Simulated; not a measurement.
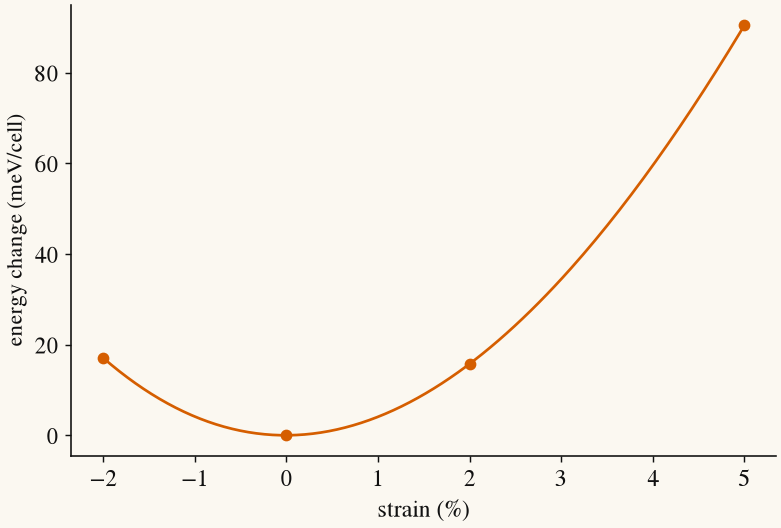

The plot gives the computed energy change against strain for WS₂ (a slab or sheet, periodic in two directions).

Structure:
```xyz
3
Lattice="3.1597 0.0000 0.0000 -1.5799 2.7364 0.0000 0.0000 0.0000 32.2905" Properties=species:S:1:pos:R:3 pbc="T T T"
S     0.0000    1.8243   14.5695
W     1.5798    0.9121   16.1453
S     0.0000    1.8243   17.7213
```

Calculation: a free-standing sheet under strain in its plane, atoms relaxed at each strain, energy counts from the given unstrained cell, the sheet is isolated along c, plane waves with PAW datasets, Γ-centred k mesh. Level: PBE with D3(BJ), no spin polarisation.

| setting | value |
| --- | --- |
| wave cutoff | 420 eV |
| k mesh | 12×12×1 |
| occupations | Gaussian |
| smearing width | 0.02 eV |
| boundary | isolated |
| strain kind | along x |

> Is the starting structure at a minimum along this coordinate?

Yes: the energy rises on both sides of the starting structure, which is therefore a minimum along this path.

Caveats: structure snapped to symmetry; xc potential rough in thin density.

Wall time of the runs with 3 atoms in the input: PBE+D3(BJ) cell relaxation, 25 s on 2 threads of Arm Neoverse V1; PBE+D3(BJ) relaxation (3 runs), 62 to 82 s each on one thread of AMD EPYC 7R43 (Zen 3). Each time covers all that its run computed. The hosts were shared, and the program was a development build.
